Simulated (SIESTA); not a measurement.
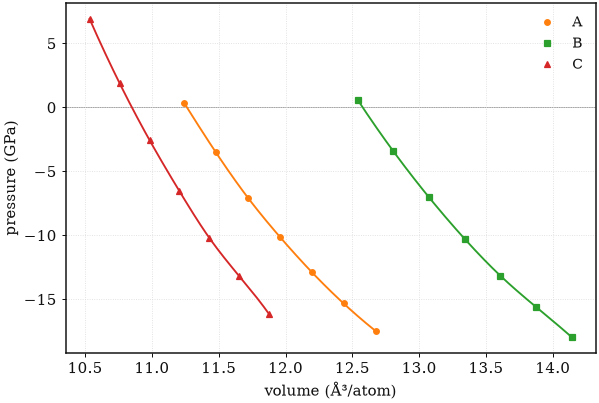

The picture above shows the pressure against volume, with one curve for each compound, for AlCo, AlNi and TiNi (all in space group Pm-3m (No. 221)). The labels are replaced by letters.

Computed with SIESTA 5.4.2: DFT in numerical atomic orbitals with pseudopotentials, collinear spins; energies at scaled volumes of the given cell, shape and fractions fixed, counted from the fit's minimum, third-order Birch-Murnaghan fit. Level: LDA, collinear spin.

```json
{"setting": "k mesh", "value": "7×7×7"}
{"setting": "occupations", "value": "Fermi–Dirac"}
{"setting": "smearing width", "value": "0.05 eV"}
{"setting": "potentials", "value": "PseudoDojo 0.4 standard, converted to PSML, two zetas on semicore shells"}
```

Question: Which letter stands for which compound?

Answer: A: AlNi; B: TiNi; C: AlCo.

Limits of the calculation: the fit and the printed pressures may not fully agree, or the minimum may lie near the end of the range (AlNi, TiNi); mulliken charges of long orbitals; short basis over semicore shells.

Wall-clock times with 2 atoms in the input, where recorded: LDA single point (6 runs), 2.6 to 2.9 min each; LDA equation of state (3 runs), 12 to 19 min each. They ran on one thread of AMD EPYC 9R45 (Zen 5). This isn't a like-for-like benchmark. The hosts were shared with other jobs.
